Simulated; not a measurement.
Geometry relaxation of B12HN12Cl (part 1 of 2)

B12HN12Cl (slab, 26 atoms in the cell), computed with DFT PBE+D3(BJ), scalar-relativistic, plane waves, PAW, no spin polarisation.

The structure derives from an entry of the Crystallography Open Database. The input holds or restrains some coordinates. Forces given for the steps count only the free coordinates. It belongs to a series of runs on one base structure; here: HCl put at a top N site. Figures and captions count atoms from 1; the log counts them from 0 in places.

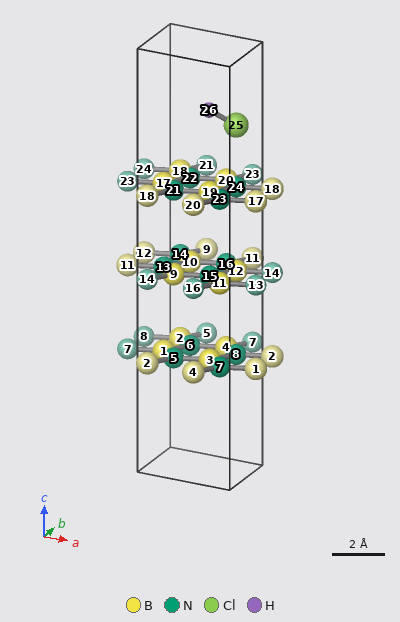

Figure 1. The input geometry (ball-and-stick view of the cell of the calculation, with the vacuum cut short, seen slightly off an axis; neighbours outside the cell are drawn fainter; atoms are numbered from 1 in the order of the input). An atom can appear more than once, as a periodic image.

### The input
```yaml
crystal:
  lattice:
    - [5.0128762177, 0.0, 0.0]
    - [-2.5064381088, 4.3412781505, 0.0]
    - [0.0, 0.0, 26.2768490528]
  atoms:
    - { symbol: B, position: [0.1666666667, 0.3333333333, 0.323478663] }
    - { symbol: B, position: [0.1666666667, 0.8333333333, 0.323478663] }
    - { symbol: B, position: [0.6666666667, 0.3333333333, 0.323478663] }
    - { symbol: B, position: [0.6666666667, 0.8333333333, 0.323478663] }
    - { symbol: "N", position: [0.3333333333, 0.1666666667, 0.323478663] }
    - { symbol: "N", position: [0.3333333333, 0.6666666667, 0.323478663] }
    - { symbol: "N", position: [0.8333333333, 0.1666666667, 0.323478663] }
    - { symbol: "N", position: [0.8333333333, 0.6666666667, 0.323478663] }
    - { symbol: B, position: [0.3333333333, 0.1666666667, 0.4493851033] }
    - { symbol: B, position: [0.3333333333, 0.6666666667, 0.4493851033] }
    - { symbol: B, position: [0.8333333333, 0.1666666667, 0.4493851033] }
    - { symbol: B, position: [0.8333333333, 0.6666666667, 0.4493851033] }
    - { symbol: "N", position: [0.1666666667, 0.3333333333, 0.4493851033] }
    - { symbol: "N", position: [0.1666666667, 0.8333333333, 0.4493851033] }
    - { symbol: "N", position: [0.6666666667, 0.3333333333, 0.4493851033] }
    - { symbol: "N", position: [0.6666666667, 0.8333333333, 0.4493851033] }
    - { symbol: B, position: [0.1666666667, 0.3333333333, 0.5752915436] }
    - { symbol: B, position: [0.1666666667, 0.8333333333, 0.5752915436] }
    - { symbol: B, position: [0.6666666667, 0.3333333333, 0.5752915436] }
    - { symbol: B, position: [0.6666666667, 0.8333333333, 0.5752915436] }
    - { symbol: "N", position: [0.3333333333, 0.1666666667, 0.5752915436] }
    - { symbol: "N", position: [0.3333333333, 0.6666666667, 0.5752915436] }
    - { symbol: "N", position: [0.8333333333, 0.1666666667, 0.5752915436] }
    - { symbol: "N", position: [0.8333333333, 0.6666666667, 0.5752915436] }
    - { symbol: Cl, position: [0.8333333333, 0.6666666667, 0.6681489481] }
    - { symbol: H, position: [0.6179555256, 0.4433880745, 0.6932661148] }
basis:
  ecutwfc: 420
kpoints:
  mp_grid: { grid: [6, 6, 1] }
hamiltonian:
  xc: pbe
  dispersion: d3bj
scf:
  occupations: { method: gaussian, width: 0.05 }
output:
  forces: true
  eigenvalues: true
relax:
  adjacent_minimum: "off"
  f_tol: 0.03
  max_steps: 70
  constraints: [{ sites: [0, 1, 2, 3, 4, 5, 6, 7] }]
efield:
  axis: 3
  dipole_correction: true
  ramp_width: 0.04
```

Launched with:
```bash
dft run input.yaml --threads 4 --pin off --max-ram 10240MiB --backend cpu --events-out ev --progress --plain --runs-dir out
```

### The program's output
```
Engine: dft, x86_64-unknown-linux-gnu
Pseudopotentials: kind: paw
Pseudopotential: B, paw, valence charge 3, recommended cutoff 420 eV (normal), B.paw
Pseudopotential: N, paw, valence charge 5, recommended cutoff 420 eV (normal), N.paw
Pseudopotential: Cl, paw, valence charge 7, recommended cutoff 420 eV (normal), Cl.paw
Pseudopotential: H, paw, valence charge 1, recommended cutoff 420 eV (normal), H.paw
Functional definition: PBE
  parameter kappa = 0.804
  parameter beta = 0.06672455060314922
  exchange = pbe_x(kappa = kappa, mu = beta*pi^2/3)
  correlation = pbe_c(beta = beta)
Crystal: 26 atoms, lattice volume = 571.844 Å³
Basis set: ecut = 420 eV, 11265 PW (Γ), exchange–correlation on 72×72×360 points (8 copies of the dense FFT grid, shifted against one another)
Bands: 78, of which v1, the nominal top of the filled ones, is band 52 counted from 1 (51 counted from 0)
Symmetry: 1 space group operations
Space group: P1 (ITA 1), of the structure as read, at distance tolerance 8.3e-5 Å
k-points: 20 of 36 (time reversal used)
Non-local potential: B, projectors of the file, l = 0: 2, l = 1: 2, l = 2: 1
Non-local potential: N, projectors of the file, l = 0: 2, l = 1: 2, l = 2: 1
Non-local potential: Cl, projectors of the file, l = 0: 2, l = 1: 2, l = 2: 2
Non-local potential: H, projectors of the file, l = 0: 2, l = 1: 1
PAW form: soft (Blöchl's): semilocal exchange-correlation on the pseudo side does not see the compensation charge
PAW one-centre angular grid: B, 110 points (default); XC on 64 Gauss nodes
PAW one-centre angular grid: N, 110 points (default); XC on 64 Gauss nodes
PAW one-centre angular grid: Cl, 110 points (default); XC on 64 Gauss nodes
PAW one-centre angular grid: H, 110 points (default); XC on 64 Gauss nodes
Initial density: superposition of atomic densities (neutral atoms: chi_scale 0, normalization atom), corrected by the library's trained network
Initial wavefunctions: pseudopotential atomic-orbital guess
Functional: x = pbe(κ = 0.804, μ = 0.2195149727645171), c = pbe(β = 0.06672455060314922)
SCF iter   1: F=—  HF=-7607.234434 eV  |F-HF|=—  |Δ(HF+E_count)|=         —  Δρ=1.99e-3  dr2=2.14e-2  ethr=1.77e-3  p=-0.022 e·Å  D=-6.88e-3 V/Å  ΔV_dip=0.18 eV  dr2_dipole=4.34e-3  V_vac-E_F(+/−)=3.63/3.45 eV  ⟨swp⟩=13.0  Hψ=10785  notcnv=0  defer=196
efield: sawtooth ramp at fractional position 0.9884 (placed from the atoms, in the widest stretch of the axis that holds none; the zero of the levels goes with the place), width 0.0400; the density the first Hamiltonian is built on has a dipole p = -0.022 e·Å; the dipole correction subtracts the counter field D = -6.88e-3 V/Å, which shifts the + side's vacuum level by +0.18 eV against the − side's; the planar-averaged density in the ramp window peaks in size at 5.9e-5 e/Å³
preconditioner: auto → Resta (q_TF=auto, 2.054 Å⁻¹)  ε∞=2.2  [insulator: Δε(μ)=3.711 eV  Ē_g=14.527 eV  σ=0.050 eV  W_gap=1.00  n_scr=94 (ndim 8)  ℏωp=15.8 eV  f_vac=0.559  D(μ)=0.00/eV (n_scr^D=0)  ε∞_Penn≈2.2  vacuum switching on, ρ_ref=1.5e-2 e/Å³]
SCF iter   2: F=—  HF=-7607.234789 eV  |F-HF|=—  |Δ(HF+E_count)|=   3.55e-4  Δρ=9.65e-4  dr2=3.21e-3  ethr=2.06e-5  p=0.028 e·Å  D=8.80e-3 V/Å  ΔV_dip=-0.23 eV  dr2_dipole=2.04e-4  V_vac-E_F(+/−)=3.55/3.78 eV  ⟨swp⟩=2.0  Hψ=2774  notcnv=0  defer=371
SCF iter   3: F=—  HF=-7607.236647 eV  |F-HF|=—  |Δ(HF+E_count)|=   1.86e-3  Δρ=3.28e-4  dr2=4.74e-4  ethr=3.09e-6  p=0.045 e·Å  D=1.41e-2 V/Å  ΔV_dip=-0.37 eV  dr2_dipole=8.46e-6  V_vac-E_F(+/−)=3.53/3.91 eV  ⟨swp⟩=2.0  Hψ=2258  notcnv=0  defer=371
SCF iter   4: F=—  HF=-7607.236943 eV  |F-HF|=—  |Δ(HF+E_count)|=   2.96e-4  Δρ=1.06e-4  dr2=4.52e-5  ethr=4.56e-7  p=0.049 e·Å  D=1.55e-2 V/Å  ΔV_dip=-0.41 eV  dr2_dipole=2.11e-7  V_vac-E_F(+/−)=3.53/3.94 eV  ⟨swp⟩=2.0  Hψ=2314  notcnv=0  defer=388
iter 5 did not close the SCF: its close was put off for the readings that it lacked (scf_convergence_deferred on its scf_iter line)
SCF iter   5: F=-7607.236972 eV  HF=-7607.236969 eV  |F-HF|=2.74e-6  |Δ(HF+E_count)|=   2.59e-5  Δρ=3.00e-5  dr2=3.26e-6  ethr=4.34e-8  p=0.050 e·Å  D=1.58e-2 V/Å  ΔV_dip=-0.42 eV  dr2_dipole=6.36e-8  V_vac-E_F(+/−)=3.53/3.95 eV  ⟨swp⟩=2.0  Hψ=2194  notcnv=0  defer=388
SCF iter   6: F=-7607.236972 eV  HF=-7607.236972 eV  |F-HF|=9.38e-8  |Δ(HF+E_count)|=   3.09e-6  Δρ=7.51e-6  dr2=2.83e-7  ethr=3.14e-9  p=0.050 e·Å  D=1.57e-2 V/Å  ΔV_dip=-0.41 eV  dr2_dipole=2.20e-10  V_vac-E_F(+/−)=3.53/3.95 eV  ⟨swp⟩=20.5  Hψ=10275  notcnv=0
SCF 1 converged in 6 iterations: F = -7607.236972 eV  dr2 = 2.83e-7
  greatest PAW one-centre occupation: 0.914 electrons in one spin orbital (limit 2), on the Cl atom at site 24 (counted from 0), in its partial waves of l = 0
relax step   1: F+E_penalty+E_count = -7607.23697208 eV  Δ(F+E_penalty+E_count) = +0.000e0 eV  max|allowed force component| = 2.638e0 eV/Å  Δτ_max = 0.0000 Å  (6 SCF iters, dr2 threshold 2.25e-5 eV, accepted)
Initial density: handed on by an earlier stage of this run
Initial wavefunctions: those handed on with the density
iter 1 solved again at ethr=1.71e-4 eV; its pass at ethr=3.10e-3 eV (dr2=1.78e-1 eV) is discarded
SCF iter   1: F=—  HF=-7607.837851 eV  |F-HF|=—  |Δ(HF+E_count)|=         —  Δρ=7.14e-3  dr2=1.83e-1  ethr=1.71e-4  p=0.050 e·Å  D=1.57e-2 V/Å  ΔV_dip=-0.41 eV  dr2_dipole=7.14e-4  V_vac-E_F(+/−)=3.62/4.03 eV  ⟨swp⟩=1.8  Hψ=6189  notcnv=0  defer=400
efield: sawtooth ramp at fractional position 0.9884 (handed on by an earlier solve), width 0.0400; the density the first Hamiltonian is built on has a dipole p = 0.050 e·Å; the dipole correction subtracts the counter field D = 1.57e-2 V/Å, which shifts the + side's vacuum level by -0.41 eV against the − side's; the planar-averaged density in the ramp window peaks in size at 6.7e-7 e/Å³
preconditioner: auto → Resta (q_TF=auto, 2.054 Å⁻¹)  ε∞=2.2  [insulator: Δε(μ)=3.649 eV  Ē_g=14.465 eV  σ=0.050 eV  W_gap=1.00  n_scr=94 (ndim 8)  ℏωp=15.8 eV  f_vac=0.556  D(μ)=0.00/eV (n_scr^D=0)  ε∞_Penn≈2.2  vacuum switching on, ρ_ref=1.5e-2 e/Å³]
SCF iter   2: F=—  HF=-7607.796621 eV  |F-HF|=—  |Δ(HF+E_count)|=   4.12e-2  Δρ=3.15e-3  dr2=2.48e-2  ethr=1.71e-4  p=0.064 e·Å  D=2.01e-2 V/Å  ΔV_dip=-0.53 eV  dr2_dipole=4.06e-5  V_vac-E_F(+/−)=3.57/4.10 eV  ⟨swp⟩=3.0  Hψ=2118  notcnv=0  defer=400
SCF iter   3: F=—  HF=-7607.794173 eV  |F-HF|=—  |Δ(HF+E_count)|=   2.45e-3  Δρ=7.87e-4  dr2=1.60e-3  ethr=2.38e-5  p=0.058 e·Å  D=1.82e-2 V/Å  ΔV_dip=-0.48 eV  dr2_dipole=1.80e-6  V_vac-E_F(+/−)=3.57/4.05 eV  ⟨swp⟩=2.1  Hψ=2680  notcnv=0  defer=397
SCF iter   4: F=—  HF=-7607.794463 eV  |F-HF|=—  |Δ(HF+E_count)|=   2.90e-4  Δρ=1.51e-4  dr2=1.07e-4  ethr=1.54e-6  p=0.056 e·Å  D=1.78e-2 V/Å  ΔV_dip=-0.47 eV  dr2_dipole=5.30e-8  V_vac-E_F(+/−)=3.57/4.04 eV  ⟨swp⟩=2.0  Hψ=2160  notcnv=0  defer=397
SCF iter   5: F=-7607.794461 eV  HF=-7607.794475 eV  |F-HF|=1.41e-5  |Δ(HF+E_count)|=   1.19e-5  Δρ=6.85e-5  dr2=2.45e-5  ethr=9.62e-8  p=0.056 e·Å  D=1.78e-2 V/Å  ΔV_dip=-0.47 eV  dr2_dipole=3.41e-8  V_vac-E_F(+/−)=3.57/4.04 eV  ⟨swp⟩=16.9  Hψ=10418  notcnv=0
SCF 2 converged in 5 iterations: F = -7607.794461 eV  dr2 = 2.45e-5
  greatest PAW one-centre occupation: 0.910 electrons in one spin orbital (limit 2), on the Cl atom at site 24 (counted from 0), in its partial waves of l = 0
relax step   2: F+E_penalty+E_count = -7607.79446063 eV  Δ(F+E_penalty+E_count) = -5.575e-1 eV  max|allowed force component| = 1.162e0 eV/Å  Δτ_max = 0.1948 Å  (5 SCF iters, dr2 threshold 1.00e-4 eV, accepted)
[... from here on the SCF iterations and repeated set-up lines of each step are left out, up to the last step ...]
SCF 3 converged in 5 iterations: F = -7607.983979 eV  dr2 = 1.21e-5
relax step   3: F+E_penalty+E_count = -7607.98397916 eV  Δ(F+E_penalty+E_count) = -1.895e-1 eV  max|allowed force component| = 6.993e-1 eV/Å  Δτ_max = 0.1949 Å  (5 SCF iters, dr2 threshold 8.44e-5 eV, accepted)
SCF 4 converged in 4 iterations: F = -7608.079689 eV  dr2 = 3.46e-5
relax step   4: F+E_penalty+E_count = -7608.07968909 eV  Δ(F+E_penalty+E_count) = -9.571e-2 eV  max|allowed force component| = 3.504e-1 eV/Å  Δτ_max = 0.2000 Å  (4 SCF iters, dr2 threshold 9.49e-5 eV, accepted)
SCF 5 converged in 4 iterations: F = -7608.130591 eV  dr2 = 1.68e-5
relax step   5: F+E_penalty+E_count = -7608.13059084 eV  Δ(F+E_penalty+E_count) = -5.090e-2 eV  max|allowed force component| = 1.560e-1 eV/Å  Δτ_max = 0.2000 Å  (4 SCF iters, dr2 threshold 3.08e-5 eV, accepted)
SCF 6 converged in 7 iterations: F = -7608.152673 eV  dr2 = 1.59e-8
relax step   6: F+E_penalty+E_count = -7608.15267349 eV  Δ(F+E_penalty+E_count) = -2.208e-2 eV  max|allowed force component| = 1.350e-1 eV/Å  Δτ_max = 0.2000 Å  (7 SCF iters, dr2 threshold 4.82e-6 eV, accepted)
SCF 7 converged in 5 iterations: F = -7608.158614 eV  dr2 = 2.47e-6
relax step   7: F+E_penalty+E_count = -7608.15861363 eV  Δ(F+E_penalty+E_count) = -5.940e-3 eV  max|allowed force component| = 4.910e-2 eV/Å  Δτ_max = 0.0675 Å  (5 SCF iters, dr2 threshold 3.61e-6 eV, accepted)
SCF 8 converged in 9 iterations: F = -7608.139424 eV  dr2 = 1.66e-10
relax step   8: F+E_penalty+E_count = -7608.13942390 eV  Δ(F+E_penalty+E_count) = +1.919e-2 eV  max|allowed force component| = 9.649e-1 eV/Å  Δτ_max = 0.1910 Å  (9 SCF iters, rejected (line search))
SCF 9 converged in 9 iterations: F = -7608.164093 eV  dr2 = 1.11e-10
relax step   9: F+E_penalty+E_count = -7608.16409340 eV  Δ(F+E_penalty+E_count) = -5.480e-3 eV  max|allowed force component| = 9.032e-2 eV/Å  Δτ_max = 0.0955 Å  (9 SCF iters, accepted)
SCF 10 converged in 8 iterations: F = -7608.168166 eV  dr2 = 1.04e-9
relax step  10: F+E_penalty+E_count = -7608.16816576 eV  Δ(F+E_penalty+E_count) = -4.072e-3 eV  max|allowed force component| = 5.299e-2 eV/Å  Δτ_max = 0.1000 Å  (8 SCF iters, dr2 threshold 1.08e-6 eV, accepted)
SCF 11 converged in 8 iterations: F = -7608.162049 eV  dr2 = 2.10e-9
relax step  11: F+E_penalty+E_count = -7608.16204867 eV  Δ(F+E_penalty+E_count) = +6.117e-3 eV  max|allowed force component| = 5.215e-1 eV/Å  Δτ_max = 0.1471 Å  (8 SCF iters, dr2 threshold 9.67e-7 eV, rejected (line search))
SCF 12 converged in 8 iterations: F = -7608.169703 eV  dr2 = 5.98e-10
relax step  12: F+E_penalty+E_count = -7608.16970264 eV  Δ(F+E_penalty+E_count) = -1.537e-3 eV  max|allowed force component| = 1.119e-1 eV/Å  Δτ_max = 0.0719 Å  (8 SCF iters, accepted)
SCF 13 converged in 7 iterations: F = -7608.170765 eV  dr2 = 5.69e-9
relax step  13: F+E_penalty+E_count = -7608.17076532 eV  Δ(F+E_penalty+E_count) = -1.063e-3 eV  max|allowed force component| = 1.055e-1 eV/Å  Δτ_max = 0.0726 Å  (7 SCF iters, dr2 threshold 4.31e-6 eV, accepted)
SCF 14 converged in 6 iterations: F = -7608.172021 eV  dr2 = 1.42e-7
relax step  14: F+E_penalty+E_count = -7608.17202090 eV  Δ(F+E_penalty+E_count) = -1.256e-3 eV  max|allowed force component| = 1.765e-1 eV/Å  Δτ_max = 0.1097 Å  (6 SCF iters, dr2 threshold 9.89e-6 eV, accepted)
SCF 15 converged in 4 iterations: F = -7608.173249 eV  dr2 = 1.56e-5
relax step  15: F+E_penalty+E_count = -7608.17324886 eV  Δ(F+E_penalty+E_count) = -1.228e-3 eV  max|allowed force component| = 2.802e-1 eV/Å  Δτ_max = 0.1628 Å  (4 SCF iters, dr2 threshold 2.77e-5 eV, accepted)
SCF 16 converged in 4 iterations: F = -7608.175192 eV  dr2 = 3.20e-6
relax step  16: F+E_penalty+E_count = -7608.17519202 eV  Δ(F+E_penalty+E_count) = -1.943e-3 eV  max|allowed force component| = 1.251e-1 eV/Å  Δτ_max = 0.0548 Å  (4 SCF iters, dr2 threshold 7.85e-5 eV, accepted)
SCF 17 converged in 5 iterations: F = -7608.172435 eV  dr2 = 1.02e-6
relax step  17: F+E_penalty+E_count = -7608.17243504 eV  Δ(F+E_penalty+E_count) = +2.757e-3 eV  max|allowed force component| = 3.651e-1 eV/Å  Δτ_max = 0.0669 Å  (5 SCF iters, dr2 threshold 3.12e-6 eV, rejected (line search))
SCF 18 converged in 6 iterations: F = -7608.176235 eV  dr2 = 1.26e-8
relax step  18: F+E_penalty+E_count = -7608.17623490 eV  Δ(F+E_penalty+E_count) = -1.043e-3 eV  max|allowed force component| = 2.539e-2 eV/Å  Δτ_max = 0.0327 Å  (6 SCF iters, accepted)
SCF 19 converged in 7 iterations: F = -7608.178165 eV  dr2 = 5.64e-9
relax step  19: F+E_penalty+E_count = -7608.17816465 eV  Δ(F+E_penalty+E_count) = -1.930e-3 eV  max|allowed force component| = 2.943e-2 eV/Å  Δτ_max = 0.0998 Å  (7 SCF iters, accepted)
SCF 20 converged in 7 iterations: F = -7608.180998 eV  dr2 = 8.45e-9
relax step  20: F+E_penalty+E_count = -7608.18099769 eV  Δ(F+E_penalty+E_count) = -2.833e-3 eV  max|allowed force component| = 2.454e-2 eV/Å  Δτ_max = 0.1463 Å  (7 SCF iters, accepted)
SCF 21 converged in 9 iterations: F = -7608.184031 eV  dr2 = 9.59e-11
relax step  21: F+E_penalty+E_count = -7608.18403054 eV  Δ(F+E_penalty+E_count) = -3.033e-3 eV  max|allowed force component| = 4.792e-2 eV/Å  Δτ_max = 0.1909 Å  (9 SCF iters, accepted)
SCF 22 converged in 8 iterations: F = -7608.185693 eV  dr2 = 1.52e-9
relax step  22: F+E_penalty+E_count = -7608.18569336 eV  Δ(F+E_penalty+E_count) = -1.663e-3 eV  max|allowed force component| = 8.841e-2 eV/Å  Δτ_max = 0.1910 Å  (8 SCF iters, dr2 threshold 1.60e-6 eV, accepted)
SCF 23 converged in 7 iterations: F = -7608.186214 eV  dr2 = 4.98e-8
relax step  23: F+E_penalty+E_count = -7608.18621448 eV  Δ(F+E_penalty+E_count) = -5.211e-4 eV  max|allowed force component| = 1.813e-2 eV/Å  Δτ_max = 0.1913 Å  (7 SCF iters, dr2 threshold 7.82e-6 eV, accepted)
iter 1 solved again at ethr=5.10e-11 eV; its pass at ethr=3.10e-3 eV (dr2=5.31e-8 eV) is discarded
SCF iter   1: F=—  HF=-7608.186245 eV  |F-HF|=—  |Δ(HF+E_count)|=         —  Δρ=3.48e-6  dr2=5.37e-8  ethr=5.10e-11  p=-0.130 e·Å  D=-4.13e-2 V/Å  ΔV_dip=1.08 eV  dr2_dipole=1.43e-10  V_vac-E_F(+/−)=4.75/3.66 eV  ⟨swp⟩=1.0  Hψ=3760  notcnv=0
efield: sawtooth ramp at fractional position 0.9884 (handed on by an earlier solve), width 0.0400; the density the first Hamiltonian is built on has a dipole p = -0.130 e·Å; the dipole correction subtracts the counter field D = -4.13e-2 V/Å, which shifts the + side's vacuum level by +1.08 eV against the − side's; the planar-averaged density in the ramp window peaks in size at 9.2e-7 e/Å³
preconditioner: auto → Resta (q_TF=auto, 2.054 Å⁻¹)  ε∞=2.2  [insulator: Δε(μ)=4.353 eV  Ē_g=14.680 eV  σ=0.050 eV  W_gap=1.00  n_scr=94 (ndim 8)  ℏωp=15.8 eV  f_vac=0.546  D(μ)=0.00/eV (n_scr^D=0)  ε∞_Penn≈2.2  vacuum switching on, ρ_ref=1.6e-2 e/Å³]
SCF iter   2: F=-7608.186214 eV  HF=-7608.186214 eV  |F-HF|=8.22e-9  |Δ(HF+E_count)|=   3.03e-5  Δρ=1.39e-6  dr2=7.58e-9  ethr=5.10e-11  p=-0.130 e·Å  D=-4.13e-2 V/Å  ΔV_dip=1.08 eV  dr2_dipole=8.63e-11  V_vac-E_F(+/−)=4.75/3.66 eV  ⟨swp⟩=5.6  Hψ=6116  notcnv=0
SCF 24 converged in 2 iterations: F = -7608.186214 eV  dr2 = 7.58e-9
relax step  24: F+E_penalty+E_count = -7608.18621450 eV  Δ(F+E_penalty+E_count) = -2.020e-8 eV  max|allowed force component| = 1.813e-2 eV/Å  Δτ_max = 0.0000 Å  (2 SCF iters, accepted)
```

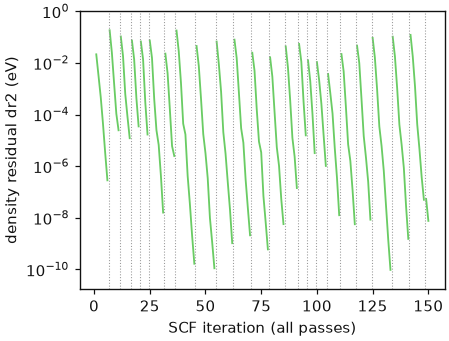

Figure 2. Convergence of the self-consistent field: density residual dr2 against the SCF iteration. The dotted lines part the SCF passes of the relaxation: geometry steps, rejected trials and re-solves on a re-selected basis. The 24 passes take 2 to 9 iterations each, 150 in all.

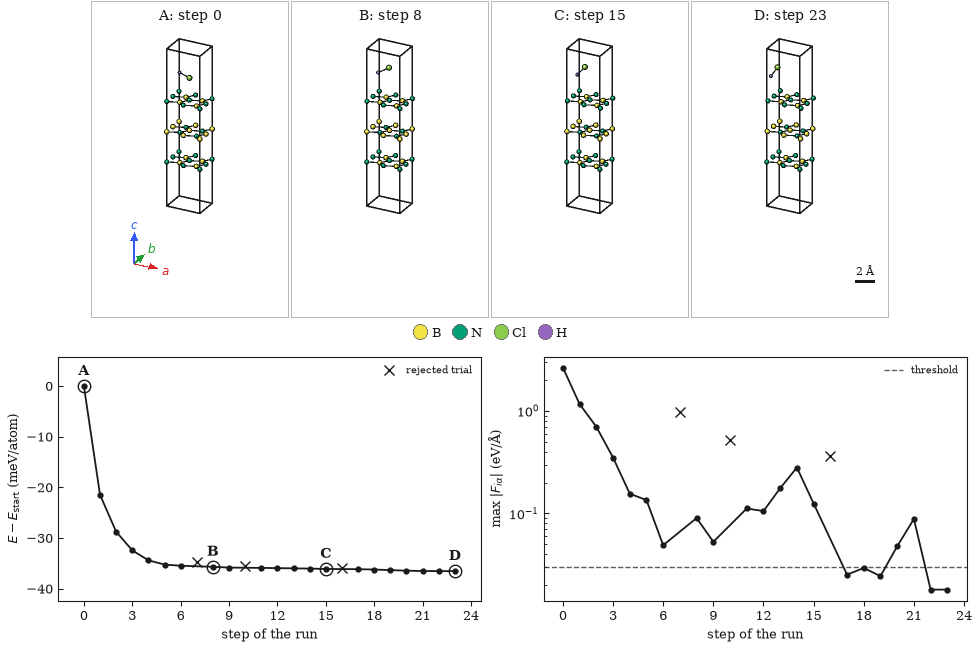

Figure 3. Frames of the restrained relaxation (ball-and-stick view of the cell of the calculation, with the vacuum cut short (origin shifted), seen slightly off an axis) above the curves, on which the letters mark them (the first geometry is step 0 here and step 1 in the log).

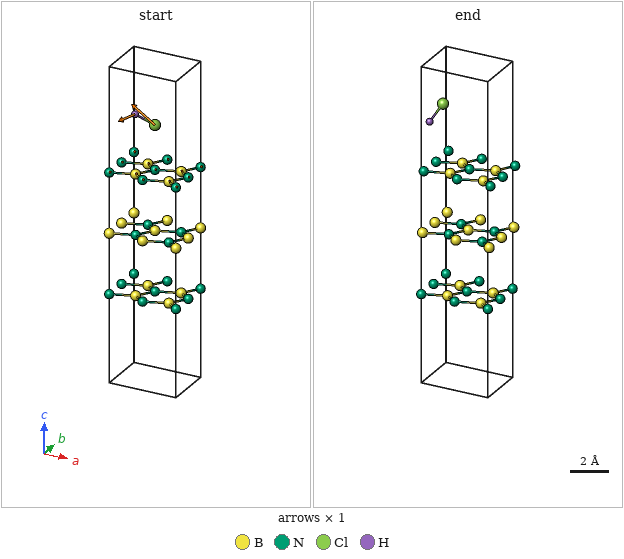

Figure 4. Before (left) and after (right) the restrained relaxation, at one scale (ball-and-stick view of the cell of the calculation, with the vacuum cut short (origin shifted), seen slightly off an axis). The orange arrows give the displacements, at true length. Cl25 moves most: 1.73 Å. Largest moves by element: Cl 1.73 Å, H 1.04 Å, N 0.16 Å, B 0.15 Å. The cell doesn't change. Among the contacts that change: Cl25–H26 1.283 → 1.293 Å. After 23 geometry steps the energy has fallen by 36.5 meV per atom. Largest force component: 2.6 eV/Å at the start, 0.018 eV/Å at the end. The line search rejected the trial steps at points 7, 10, 16 (counted from 0) and went back. (Atoms are counted from 1 in the order of the input.)

Cost: the PBE+D3(BJ) relaxation behind this (26 atoms in its input) took 8.9 min of wall time on 4 threads of Intel Xeon Platinum 8259CL (Skylake/Cascade Lake), with a peak memory of 1.8 GiB. The host was shared with other jobs. The program was a development build.
